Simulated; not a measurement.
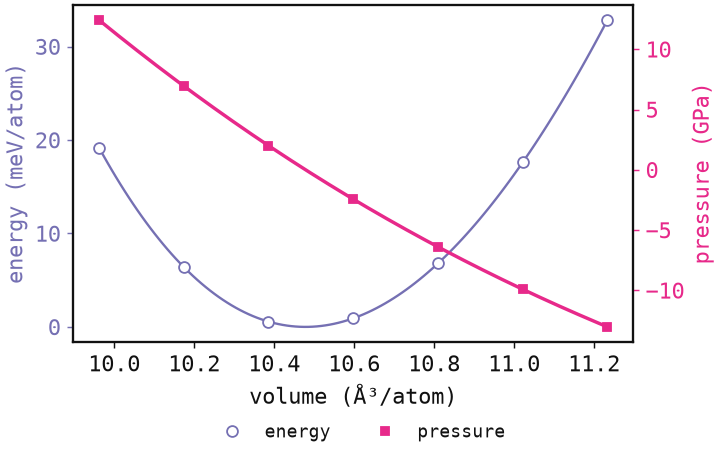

Plotted: energy and pressure against volume for Ni, space group Im-3m (No. 229).

Cell as given: a = 2.397 Å, b = 2.397 Å, c = 2.397 Å, α = 109.47°, β = 109.47°, γ = 109.47°; 1 atom.

How it was computed, with an electronic-structure code: plane-wave DFT, collinear spins; energies at scaled volumes of the given cell, shape and fractions fixed, counted from the fit's minimum, third-order Birch-Murnaghan fit. Level: PBEsol, collinear spin.

k mesh 13×13×13; occupations Fermi–Dirac; smearing width 0.05 eV; potentials built-in PAW; wave cutoff 420 eV; density cutoff 1680 eV.

### Give the fitted equation-of-state parameters.

A third-order Birch–Murnaghan fit gives V0 = 10.48 Å³/atom, B0 = 220 GPa and B′ = 4.6.

### How does the pressure vary with volume?

It falls from 12.43 GPa at volume 9.96 Å³/atom to −13.03 GPa at 11.23 Å³/atom, and changes sign near 10.48 Å³/atom.

Timing: a run of the PBEsol equation of state behind this needed 41 s on one thread of Intel Xeon at 2.3 GHz. The host was shared with other jobs. The program was a development build.
